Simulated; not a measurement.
TiSb: several calculations on one system

## 1. Relaxation

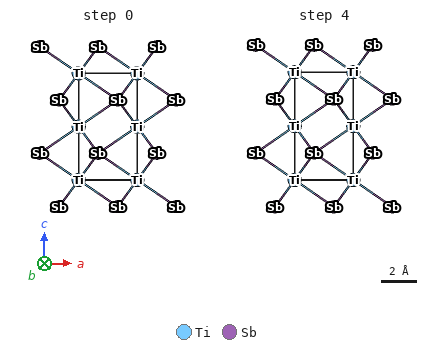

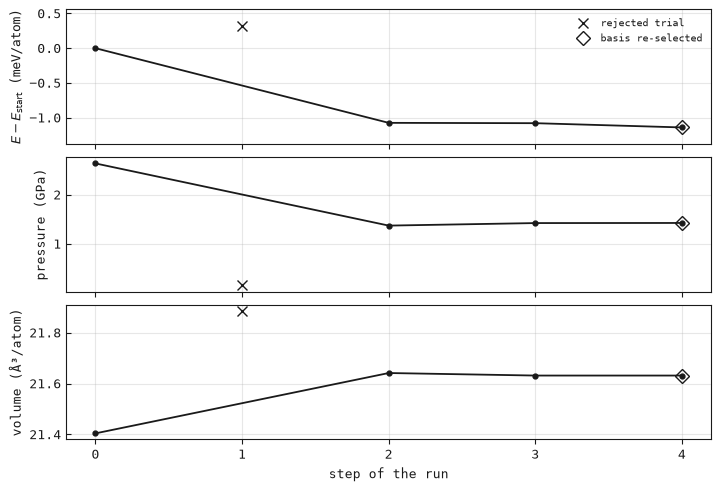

First and last geometry of a relaxation of a crystal of TiSb (set up in P6_3/mmc), with the history of the run. A ball-and-stick model of the cell of the calculation, seen along the b axis.

Case: biaxial strain in the a-b plane of -2.0 %; c and atoms relaxed.

Method: DFT r2SCAN, scalar-relativistic, plane waves, PAW. Set-up: plane-wave cutoff 500 eV; k-point mesh 12 × 12 × 8; occupations gaussian; smearing width 0.1 eV; no spin polarisation; cell relaxed at fixed a, b, gamma; force threshold 0.008 eV/Å; at most 40 steps.

What do the curves and the structures tell?

Answer. It converged. The energy falls by 1.1 meV per atom in 2 accepted moves (4 points after the start). All forces vanish by symmetry, so only the cell relaxes. The pressure goes from 2.64 to 1.43 GPa. The line search rejected the trial step at point 1 of the run, counted from 0. At 1 point the geometry stayed and the basis and grid were re-selected for the new cell (energy shift of 0.1 meV per atom at most each time). The atoms keep their places relative to the cell (all moves are under 0.005 Å). The volume changes by +1.1 %, with a = b unchanged at 3.973 Å, c 6.264 → 6.331 Å (+1.1 %). Some distances before and after: Ti–Ti 3.132 → 3.165 Å, Sb–Ti 2.777 → 2.787 Å. The space group stays P6_3/mmc (No. 194). The run took 3.5 min on 1 thread of Arm Neoverse V1, with other jobs on the host, peak memory 0.76 GiB.

```
step  E − E(0), meV/atom  pressure, GPa  volume, Å³/atom                      note
   0                0.00           2.64           21.404                          
   1                0.32           0.15           21.884                  rejected
   2               -1.07           1.37           21.641                          
   3               -1.08           1.42           21.631                          
   4               -1.14           1.43           21.631  same geometry, new basis
```

## 2. Relaxation

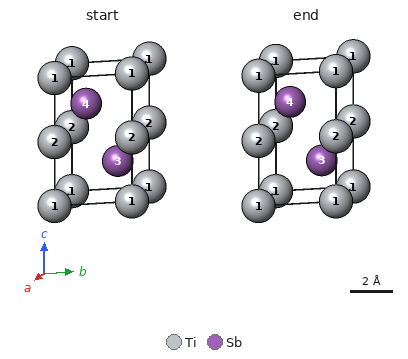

The structure of a crystal of TiSb (set up in P6_3/mmc) before (left) and after (right) a relaxation, at one scale.

Style: spheres-only. Shown: the cell of the calculation, slightly off an axis.

Case: biaxial strain in the a-b plane of -3.0 %; c and atoms relaxed.

Theory: DFT r2SCAN, scalar-relativistic, plane waves, PAW.

Input file:
```yaml
crystal:
  lattice:
    - [3.9321676086, 0.0, 0.0]
    - [-1.9660838043, 3.405357041, 0.0]
    - [0.0, 0.0, 6.3011417951]
  atoms:
    - { symbol: Ti, position: [0.0, 0.0, 0.0] }
    - { symbol: Ti, position: [0.0, 0.0, 0.5] }
    - { symbol: Sb, position: [0.3333333333, 0.6666666667, 0.25] }
    - { symbol: Sb, position: [0.6666666667, 0.3333333333, 0.75] }
basis:
  ecutwfc: 500
kpoints:
  mp_grid: { grid: [12, 12, 8] }
hamiltonian:
  xc: r2scan
scf:
  occupations: { method: gaussian, width: 0.1 }
output:
  forces: true
  stress: true
  eigenvalues: true
relax:
  adjacent_minimum: "off"
  f_tol: 0.008
  max_steps: 40
  cell: { stress_tol: 0.015, fix: [a, b, gamma] }
```

Run as
```bash
dft run input.yaml --threads 1 --pin off --max-ram 2560MiB --backend cpu --events-out ev --progress --plain --runs-dir out
```

Question: What changed between the two?

Answer: No atom moves by more than 0.005 Å relative to the cell. The volume changes by +1.8 %, with a = b unchanged at 3.932 Å, c 6.301 → 6.416 Å (+1.8 %). Some distances before and after: Ti1–Ti2 3.151 → 3.208 Å, Ti1–Sb3 2.763 → 2.780 Å. The space group stays P6_3/mmc (No. 194). The energy falls by 3.2 meV per atom in 3 accepted moves (4 points after the start). All forces vanish by symmetry, so only the cell relaxes. Pressure: 4.12 GPa at the start and 1.96 GPa at the end. The SCF was repeated once at an unchanged geometry on a basis and grid sized afresh for the cell, which shifted the energy by 0.1 meV per atom at most. The run took 2.9 min on 1 thread of Arm Neoverse V1 (shared host), peak memory 0.74 GiB.

## 3. Series

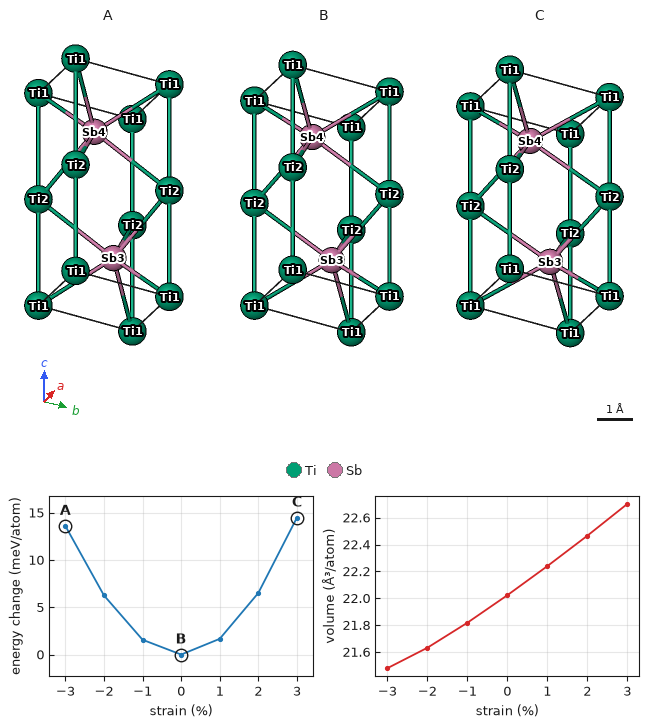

Members of a series of calculations on crystalline TiSb (set up in P6_3/mmc), marked on the first curve. A ball-and-stick model of the cell of the calculation, seen from a free direction.

All numbers below come from DFT r2SCAN, scalar-relativistic, plane waves, PAW. Set-up: plane-wave cutoff 500 eV; k-point mesh 12 × 12 × 8; occupations gaussian; smearing width 0.1 eV; no spin polarisation.

Q: Which kind of strain is it, and how does the structure respond?

A: Biaxial strain in the a–b plane, c and atoms relaxed. A (strain −3.0 %): energy change 13.6 meV/atom, volume 21.48 Å³ per atom. B (strain 0.0 %): energy change 0.0 meV/atom, volume 22.02 Å³ per atom. C (strain 3.0 %): energy change 14.5 meV/atom, volume 22.70 Å³ per atom. The rest compares A with C. Cell: a = b 3.932 → 4.175 Å (+6.2 %), c 6.416 → 6.014 Å (−6.3 %). Volume +5.7 %. Near-neighbour distances before and after: Ti–Ti 3.208 → 3.007 Å, Sb–Ti 2.780 → 2.841 Å.
